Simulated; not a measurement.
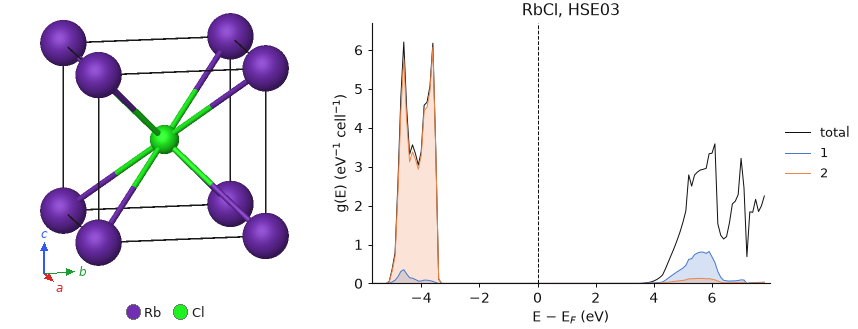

Density of states, beside the structure. Energies are counted from the Fermi level. The partial curves are projected on Löwdin-orthogonalised atomic shells; they sum to less than the total at higher energies, where shells that weren't projected contribute.

Structure: CsCl-type RbCl, space group Pm-3m, 2 atoms in the cell, volume scaled by a factor 0.88; cubic a = 3.772 Å.

HSE03, PseudoDojo PBEsol stringent, collinear spin, ferromagnetic start that ends with little or no moment, no spin-orbit coupling, 5×5×5 k mesh in the self-consistent step, 789 eV cutoff.

Assign each number in the legend. The candidates: Cl, Rb.

1 is Rb; 2 is Cl.

Metal or insulator, going by the density of states?

There is a gap; over the k points computed it is 6.86 eV.

The density of states comes from the program's own step for it, whose mesh and broadening can differ from those of the self-consistent step. Odd divisions of the mesh miss points on the zone boundary, where band edges often lie, so the gap on the mesh can be too wide. The potentials were made for another functional. The cell is at 4 GPa in this functional. The usual form of RbCl is rocksalt.

Run time: the run behind this (2 atoms in its input) took 55 s of wall time on 2 threads of Arm Neoverse N1. The host was shared with other jobs. The program was a development build.
